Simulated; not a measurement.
**Two runs on WS2**

System: WS2 (R3m, 3 atoms in the cell).
Method of run 1: DFT PBE+D3(BJ), scalar-relativistic, plane waves, PAW, PAW set soft_1, no spin polarisation.

The structure derives from an entry of the Crystallography Open Database. Text and figures count atoms from 1; the logs count them from 0 in places.

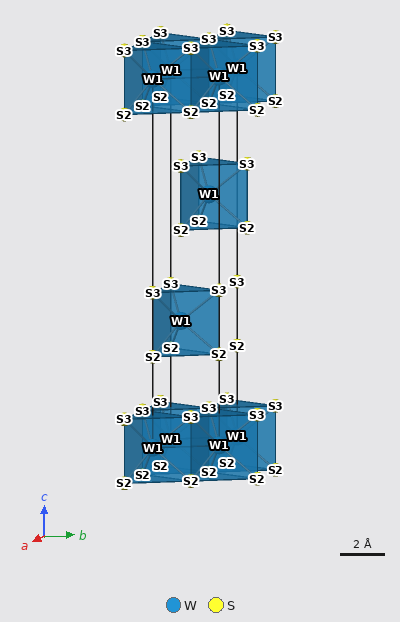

Fig. 1: The structure as given in the input (polyhedral view of the cell 3 times as large as that of the calculation, set on its symmetry axes, seen slightly off an axis; polyhedra are completed across the faces of the cell; atoms are numbered from 1 in the order of the input).

Input file, run 1:
```yaml
crystal:
  lattice:
    - [1.5944, 0.9205272692, 5.7496666667]
    - [-1.5944, 0.9205272692, 5.7496666667]
    - [0.0, -1.8410545384, 5.7496666667]
  atoms:
    - { symbol: W, position: [0.9993440419, 0.9993440419, 0.9993440419] }
    - { symbol: S, position: [0.7527816504, 0.7527816504, 0.7527816504] }
    - { symbol: S, position: [0.5791743077, 0.5791743077, 0.5791743077] }
basis:
  ecutwfc: 420
kpoints:
  mp_grid: { grid: [12, 12, 12] }
hamiltonian:
  xc: pbe
  pseudopotentials: { kind: paw, paw: { folder: soft_1 } }
  dispersion: d3bj
scf:
  occupations: { method: gaussian, width: 0.05 }
output:
  forces: true
  stress: true
  eigenvalues: true
```

Command:
```bash
dft run input.yaml --threads 1 --pin off --max-ram 2048MiB --backend cpu --events-out ev --progress --plain --runs-dir out
```

Hardware: 1 thread of Arm Neoverse V1, 24 GiB of memory available, shared host.

Output, shortened to warnings, some set-up lines, iterations and results (run 1):
```
Basis set: ecut = 420 eV, 1009 PW (Γ), FFT grids on a1−a3, a2−a3, a3, exchange–correlation on 48×48×90 points (8 copies of the dense FFT grid, shifted against one another)
Symmetry: 6 space group operations
k-points: 189 of 1728 (time reversal used)
Initial density: superposition of atomic densities (chi_scale 0.1, normalization cell, long waves kept (reshape's long-wave potential 0.02 eV rms))
[...]
SCF iter   1: F=—  HF=-12194.031397 eV  |F-HF|=—  |Δ(HF+E_count)|=         —  Δρ=4.34e-2  dr2=1.28e0  ethr=3.10e-3  ⟨swp⟩=6.2  Hψ=19870  notcnv=0
SCF iter   2: F=—  HF=-12193.812347 eV  |F-HF|=—  |Δ(HF+E_count)|=   2.19e-1  Δρ=2.62e-2  dr2=6.46e-1  ethr=3.10e-3  ⟨swp⟩=2.0  Hψ=5405  notcnv=0
SCF iter   3: F=—  HF=-12193.679188 eV  |F-HF|=—  |Δ(HF+E_count)|=   1.33e-1  Δρ=8.18e-3  dr2=9.77e-2  ethr=2.49e-3  ⟨swp⟩=3.8  Hψ=7096  notcnv=0
SCF iter   4: F=—  HF=-12193.653115 eV  |F-HF|=—  |Δ(HF+E_count)|=   2.61e-2  Δρ=1.26e-3  dr2=6.31e-4  ethr=3.76e-4  ⟨swp⟩=3.0  Hψ=6432  notcnv=0
SCF iter   5: F=—  HF=-12193.653633 eV  |F-HF|=—  |Δ(HF+E_count)|=   5.18e-4  Δρ=3.12e-4  dr2=4.18e-5  ethr=2.43e-6  ⟨swp⟩=3.3  Hψ=6006  notcnv=0
SCF iter   6: F=—  HF=-12193.653675 eV  |F-HF|=—  |Δ(HF+E_count)|=   4.24e-5  Δρ=7.23e-5  dr2=2.81e-6  ethr=1.61e-7  ⟨swp⟩=2.0  Hψ=4891  notcnv=0
SCF iter   7: F=—  HF=-12193.653677 eV  |F-HF|=—  |Δ(HF+E_count)|=   2.21e-6  Δρ=1.65e-5  dr2=1.90e-7  ethr=1.08e-8  ⟨swp⟩=2.2  Hψ=5060  notcnv=0
SCF iter   8: F=-12193.653677 eV  HF=-12193.653677 eV  |F-HF|=2.96e-9  |Δ(HF+E_count)|=   2.19e-8  Δρ=2.33e-6  dr2=4.48e-9  ethr=3.85e-10  ⟨swp⟩=7.3  Hψ=15966  notcnv=0
SCF 1 converged in 8 iterations: F = -12193.653677 eV  dr2 = 4.48e-9
SCF converged after 8 iterations
Free energy (F): -12193.653677 eV
Harris-Foulkes:  -12193.653677 eV  (|F-HF|=2.96e-9)
Internal energy: -12193.653677 eV  (E = F + TS)
E sigma→0 (E₀):  -12193.653677 eV
Fermi energy:    13.237791 eV
--- Per-component energies (eV) ---
  E_band       = -167.581255
  E_kinetic    = 638.599804
  E_local      = -1529.192217  (includes V_loc(G=0)·N_el)
  E_nonlocal   = 44.112536
  E_hartree    = 630.036137
  E_xc         = -447.505282
  E_vxc        = -399.520016  (∫ρ·V_xc dr)
  E_paw        = -9795.023538  (= ΣΔE_a)
  E_vpaw       = -181.652819  (= ΣTr[D̂ρ^β])
  E_aug_tail   = 0.000152  (compensation charges beyond the density's cutoff)
  E_ewald      = -1733.327545
  E_disp       = -1.353724  (pairwise vdW)
  E_smearing   = -0.000000  (= −TS)
  E_closure    = -0.000000  (closes the sum)
  Σ components = -12193.653677   (vs F -12193.653677, Δ=0.00e0)
--- Forces (eV/Å), atoms counted from 1 ---
  atom   1  W      0.00000000     0.00000000     0.00238530
  atom   2  S     -0.00000000    -0.00000000     1.28472244
  atom   3  S      0.00000000     0.00000000    -1.28709848
  max |Σ_I F_I| component: 9.26e-6 eV/Å
--- Stress (GPa, compression-positive) ---
        2.134794       0.000000       0.000000
        0.000000       2.134794      -0.000000
        0.000000      -0.000000      13.975657
  P = ⅓ Tr σ = 6.0817 GPa (60.817 kbar)
```

The input of run 2 differs as follows (lines with − go, lines with + come):
```diff
-    - [1.5944, 0.9205272692, 5.7496666667]
-    - [-1.5944, 0.9205272692, 5.7496666667]
-    - [0.0, -1.8410545384, 5.7496666667]
+    - [1.61015, 0.9296205359, 6.039575606]
+    - [-1.61015, 0.9296205359, 6.039575606]
+    - [0.0, -1.8592410719, 6.039575606]
+  hubbard: { sites: [{ species: W, l: d, u_eff: 1.0 }], double_counting: fll }
+  initial_density: { chi_scale: 0.0 }
```

Predict how the results change.

The total energies belong to different models, so their difference says nothing on which is more stable or more accurate. The gap on the mesh goes from 0.35 to 0.90 eV. The pressure goes from 6.08 to −5.87 GPa. The largest force goes from 1.287 to 0.410 eV/Å. The volume per atom goes from 16.88 to 18.08 Å³. The SCF takes 9 iterations against 8. The plane waves at Γ go from 1009 to 1059. On the same kind of shared host run 2 took about 1.5 times as long.

Output, shortened to warnings, some set-up lines, iterations and results (run 2):
```
Basis set: ecut = 420 eV, 1059 PW (Γ), FFT grids on a1−a3, a2−a3, a3, exchange–correlation on 48×48×90 points (8 copies of the dense FFT grid, shifted against one another)
Symmetry: 6 space group operations
k-points: 189 of 1728 (time reversal used)
Initial density: superposition of atomic densities (chi_scale 0, normalization cell)
[...]
SCF iter   1: F=—  HF=-12192.836427 eV  |F-HF|=—  |Δ(HF+E_count)|=         —  Δρ=4.91e-2  dr2=1.51e0  ethr=3.10e-3  ⟨swp⟩=6.1  Hψ=19763  notcnv=0
SCF iter   2: F=—  HF=-12192.644664 eV  |F-HF|=—  |Δ(HF+E_count)|=   1.92e-1  Δρ=3.07e-2  dr2=1.24e0  ethr=3.10e-3  ⟨swp⟩=3.3  Hψ=8526  notcnv=0
SCF iter   3: F=—  HF=-12192.558727 eV  |F-HF|=—  |Δ(HF+E_count)|=   8.59e-2  Δρ=2.15e-2  dr2=6.17e-1  ethr=3.10e-3  ⟨swp⟩=3.0  Hψ=5918  notcnv=0
SCF iter   4: F=—  HF=-12192.477333 eV  |F-HF|=—  |Δ(HF+E_count)|=   8.14e-2  Δρ=1.01e-2  dr2=8.30e-2  ethr=2.37e-3  ⟨swp⟩=1.9  Hψ=5036  notcnv=0
SCF iter   5: F=—  HF=-12192.468594 eV  |F-HF|=—  |Δ(HF+E_count)|=   8.74e-3  Δρ=2.31e-3  dr2=3.60e-3  ethr=3.19e-4  ⟨swp⟩=2.2  Hψ=4364  notcnv=0
SCF iter   6: F=—  HF=-12192.468300 eV  |F-HF|=—  |Δ(HF+E_count)|=   2.94e-4  Δρ=4.08e-4  dr2=1.47e-4  ethr=1.38e-5  ⟨swp⟩=2.1  Hψ=4508  notcnv=0
SCF iter   7: F=—  HF=-12192.468313 eV  |F-HF|=—  |Δ(HF+E_count)|=   1.25e-5  Δρ=1.64e-4  dr2=4.05e-5  ethr=5.65e-7  ⟨swp⟩=2.3  Hψ=5191  notcnv=0
SCF iter   8: F=—  HF=-12192.468304 eV  |F-HF|=—  |Δ(HF+E_count)|=   8.65e-6  Δρ=4.43e-5  dr2=5.39e-7  ethr=1.56e-7  ⟨swp⟩=2.2  Hψ=4199  notcnv=0
SCF iter   9: F=-12192.468304 eV  HF=-12192.468304 eV  |F-HF|=1.89e-8  |Δ(HF+E_count)|=   1.25e-7  Δρ=9.28e-6  dr2=3.83e-8  ethr=3.85e-10  ⟨swp⟩=8.0  Hψ=17626  notcnv=0
SCF 1 converged in 9 iterations: F = -12192.468304 eV  dr2 = 3.83e-8
SCF converged after 9 iterations
Free energy (F): -12192.468304 eV
Harris-Foulkes:  -12192.468304 eV  (|F-HF|=1.89e-8)
Internal energy: -12192.468304 eV  (E = F + TS)
E sigma→0 (E₀):  -12192.468304 eV
Fermi energy:    11.946542 eV
--- Per-component energies (eV) ---
  E_band       = -194.007115
  E_kinetic    = 631.638582
  E_local      = -1618.781673  (includes V_loc(G=0)·N_el)
  E_nonlocal   = 43.781087
  E_hartree    = 663.294917
  E_xc         = -445.047107
  E_vxc        = -396.275883  (∫ρ·V_xc dr)
  E_hubbard    = 1.239982  (on-site DFT+U / exact-exchange correction)
  E_vhub       = 0.027678  (the Hubbard potential's part of the band-sum identity)
  E_paw        = -9794.484358  (= ΣΔE_a)
  E_vpaw       = -180.992588  (= ΣTr[D̂ρ^β])
  E_aug_tail   = 0.000154  (compensation charges beyond the density's cutoff)
  E_ewald      = -1672.851959
  E_disp       = -1.257929  (pairwise vdW)
  E_smearing   = -0.000000  (= −TS)
  E_closure    = 0.000000  (closes the sum)
  Σ components = -12192.468304   (vs F -12192.468304, Δ=0.00e0)
--- Forces (eV/Å), atoms counted from 1 ---
  atom   1  W      0.00000000    -0.00000000     0.00180867
  atom   2  S      0.00000000     0.00000000    -0.41015600
  atom   3  S     -0.00000000    -0.00000000     0.40832507
  max |Σ_I F_I| component: 2.23e-5 eV/Å
--- Stress (GPa, compression-positive) ---
       -6.831034       0.000000       0.000000
        0.000000      -6.831034      -0.000000
        0.000000      -0.000000      -3.942827
  P = ⅓ Tr σ = -5.8683 GPa (-58.683 kbar)
Occupation matrices written to [file]
```

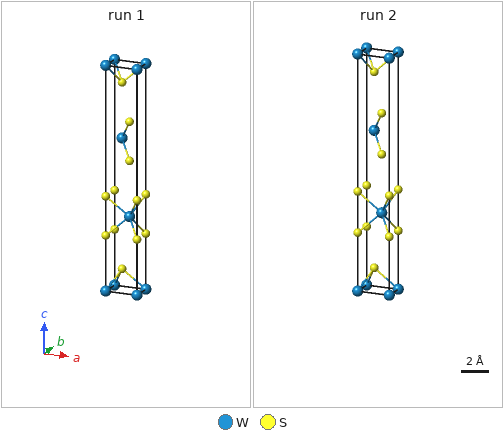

Fig. 2: The two input geometries at one scale (ball-and-stick view of the cell 3 times as large as that of the calculation, set on its symmetry axes, seen slightly off an axis). No atom moves by more than 0.005 Å relative to the cell. Cell: a = b 3.189 → 3.220 Å (+1.0 %), c 17.249 → 18.119 Å (+5.0 %). Volume +7.1 %. Among the contacts that change: S–W 2.373 → 2.436 Å.

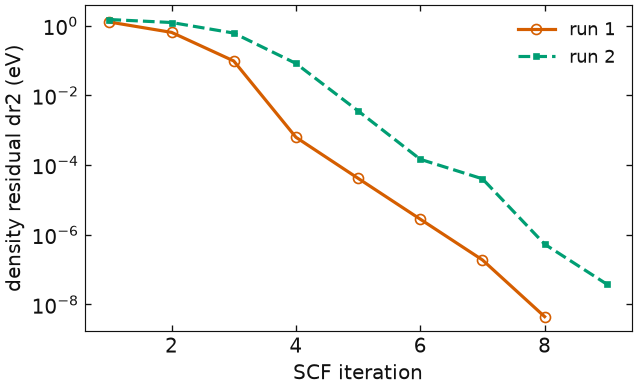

Fig. 3: Convergence of the two runs: density residual dr2 against the SCF iteration. Run 1 takes 8 iterations in all, and run 2 takes 9.

The two runs side by side:

| quantity | run 1 | run 2 |
| --- | --- | --- |
| outcome | converged | converged |
| free energy per atom (eV) | −4064.5512 | −4064.1561 |
| gap on the mesh (eV) | 0.35 | 0.90 |
| pressure (GPa) | 6.08 | −5.87 |
| volume per atom (Å³) | 16.88 | 18.08 |
| largest force (eV/Å) | 1.287 | 0.410 |
| SCF iterations | 8 | 9 |
| irreducible k-points | 189 | 189 |
| plane waves at Γ | 1009 | 1059 |
| wall time (shared host) | 18 s | 26 s |

For both runs: Spin–orbit coupling is left out, which matters for W. For run 2: The cell is under a tension of 5.9 GPa at this level, so it is not at its volume of zero pressure.
